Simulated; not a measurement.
# Calculations on Al$_{4}$As$_{3}$ and related structures

Part 1: Relaxation

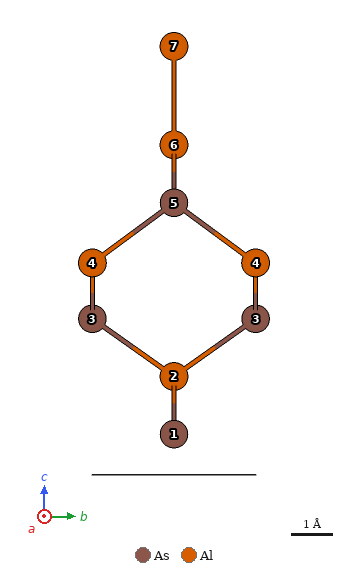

This is the input geometry for a constrained relaxation of a slab of composition Al4As3 (cut from the F-43m phase). The picture is a ball-and-stick view of the 2 × 1 repeat of the cell, outlined in the plane, without the vacuum, seen along the a axis.

Case: Al over the place (0/4, 0/4) of the surface cell, its height relaxed. The slab is the (1 0 0) face of AlAs with Al on it. 6 atoms are held fixed.

Computed with an electronic-structure code, DFT PBEsol, scalar-relativistic, plane waves, PAW.

Input
```yaml
crystal:
  lattice:
    - [4.0125456562, 0.0, 0.0]
    - [0.0, 4.0125456562, 0.0]
    - [0.0, 0.0, 26.0932456083]
  atoms:
    - { symbol: As, position: [0.0, 0.5, 0.3257547999] }
    - { symbol: Al, position: [0.5, 0.5, 0.3801232422] }
    - { symbol: As, position: [0.5, 0.0, 0.4344916847] }
    - { symbol: Al, position: [0.0, 0.0, 0.4871067024] }
    - { symbol: As, position: [0.0, 0.5, 0.5437549896] }
    - { symbol: Al, position: [0.5, 0.5, 0.5983507225] }
    - { symbol: Al, position: [0.5, 0.5, 0.6910950302], spin: 1.0 }
basis:
  ecutwfc: 420
kpoints:
  mp_grid: { grid: [7, 7, 1] }
hamiltonian:
  xc: pbesol
scf:
  occupations: { method: gaussian, width: 0.05 }
output:
  forces: true
  eigenvalues: true
  populations: true
  write_density: true
  write_potential: true
  elf: true
  volumetric_format: npy
magnetization:
  spin_polarized: true
relax:
  adjacent_minimum: "off"
  f_tol: 0.02
  max_steps: 25
  constraints: [{ sites: [0, 1, 2, 3, 4, 5] }, { site: 6, fix: xy }]
efield:
  axis: 3
  dipole_correction: true
  ramp_width: 0.04
```

Command:
```bash
dft run input.yaml --threads 2 --pin off --max-ram 5120MiB --backend cpu --events-out ev --progress --plain --runs-dir out
```

Question: What does the optimiser find from here?

Answer: Over 3 geometry steps the energy falls by 0.126 eV per cell of the calculation. Largest force component left free by the constraints: 1.3 eV/Å at the start, 0.0023 eV/Å at the end. The largest move is that of Al7, 0.23 Å along the normal (+c). As stays in place. The cell doesn't change. Near-neighbour distances that change, for instance: Al6–Al7 2.420 → 2.645 Å.

The end point in the same view:

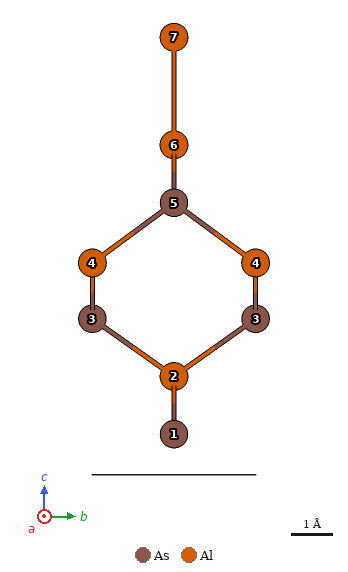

Limits of the set-up: the periodic images lie only 4.0 Å apart, so the values are limited by the cell's size.

Part 2: Relaxation

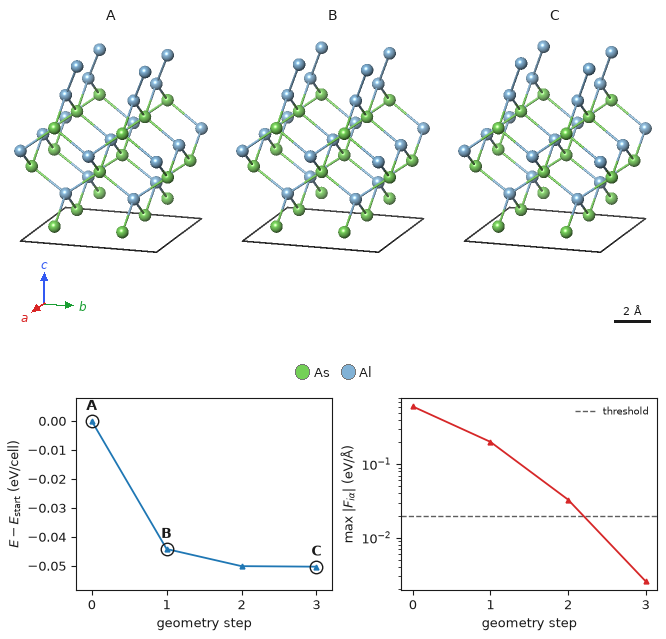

Frames of a constrained relaxation of a slab of composition Al$_{4}$As$_{3}$ (cut from the F-43m phase), marked on the history of the run. A ball-and-stick model of the 2 × 2 repeat of the cell, outlined in the plane, without the vacuum, seen slightly off an axis.

Case: Al over the place (1/4, 1/4) of the surface cell, its height relaxed. The slab is the (1 0 0) face of AlAs with Al on it. 6 atoms are held fixed.

Theory: DFT PBEsol, scalar-relativistic, plane waves, PAW.

Input
```yaml
crystal:
  lattice:
    - [4.0125456562, 0.0, 0.0]
    - [0.0, 4.0125456562, 0.0]
    - [0.0, 0.0, 26.0932456083]
  atoms:
    - { symbol: As, position: [0.0, 0.5, 0.3257547999] }
    - { symbol: Al, position: [0.5, 0.5, 0.3801232422] }
    - { symbol: As, position: [0.5, 0.0, 0.4344916847] }
    - { symbol: Al, position: [0.0, 0.0, 0.4871067024] }
    - { symbol: As, position: [0.0, 0.5, 0.5437549896] }
    - { symbol: Al, position: [0.5, 0.5, 0.5983507225] }
    - { symbol: Al, position: [0.75, 0.75, 0.6742324288], spin: 1.0 }
basis:
  ecutwfc: 420
kpoints:
  mp_grid: { grid: [7, 7, 1] }
hamiltonian:
  xc: pbesol
scf:
  occupations: { method: gaussian, width: 0.05 }
output:
  forces: true
  eigenvalues: true
  populations: true
  write_density: true
  write_potential: true
  elf: true
  volumetric_format: npy
magnetization:
  spin_polarized: true
relax:
  adjacent_minimum: "off"
  f_tol: 0.02
  max_steps: 25
  constraints: [{ sites: [0, 1, 2, 3, 4, 5] }, { site: 6, fix: xy }]
efield:
  axis: 3
  dipole_correction: true
  ramp_width: 0.04
```

Run as
```bash
dft run input.yaml --threads 2 --pin off --max-ram 5120MiB --backend cpu --events-out ev --progress --plain --runs-dir out
```

Q: Describe the path.

A: Over 3 geometry steps the energy falls by 50.3 meV per cell of the calculation. Largest force component left free by the constraints: 0.61 eV/Å at the start, 0.0026 eV/Å at the end. Al7 moves most: 0.17 Å along the normal (+c). As stays in place. The cell stays as it was. Among the contacts that change: Al6–Al7 2.436 → 2.578 Å. Cost: 5.3 min on 2 threads of Arm Neoverse V2, on a shared host, peak memory 0.96 GiB. From step 0 to 1: Al7 moves most (0.11 Å), energy −44.2 meV per cell of the calculation. From step 1 to 3: Al7 moves most (0.06 Å), energy −6.1 meV per cell of the calculation.

```csv
step,"E − E(0), meV/atom","largest force component, eV/Å"
0,0.00,0.6093
1,-6.31,0.2012
2,-7.15,0.0330
3,-7.18,0.0026
```

Limits of the set-up: the periodic images lie only 4.0 Å apart, so the values are limited by the cell's size.

Part 3: A change

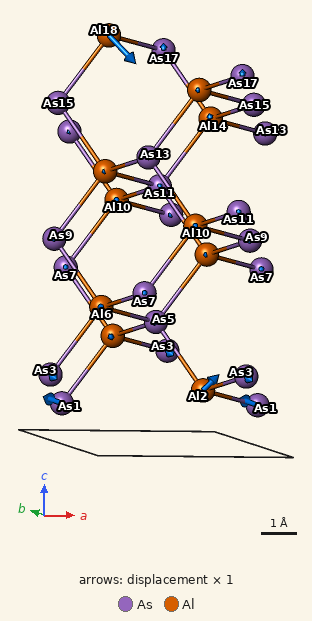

A (2 1 0) slab of AlAs as cut from the relaxed bulk. The blue arrows show how the atoms are displaced, at true length. A ball-and-stick model of the cell of the calculation, outlined in the plane, without the vacuum, seen slightly off an axis.

All numbers below come from DFT PBEsol, scalar-relativistic, plane waves, PAW. Settings: plane-wave cutoff 420 eV; occupations gaussian; no spin polarisation. The k-mesh is chosen for each cell (8×8×8, 5×4×1). Smearing widths differ between the runs.

Describe the change and its computed effect.

The atoms of the slab are relaxed at the bulk's in-plane cell. The surface energy (mean of the two faces) falls from 1.76 to 1.27 J/m². The top spacing, between the Al and As planes, goes from 0.63 to -0.36 Å (−157.2 %), the bottom one (As to Al) from 0.63 to 0.96 Å (+51.9 %). The cell stays as it was. The atom that moves furthest relative to the structure's centre is an Al atom (1.21 Å at 49° to the normal (−c side)). By element the largest moves are Al 1.21 Å, As 0.88 Å. Some distances before and after: Al–As 2.457 → 2.438 to 2.686 Å.
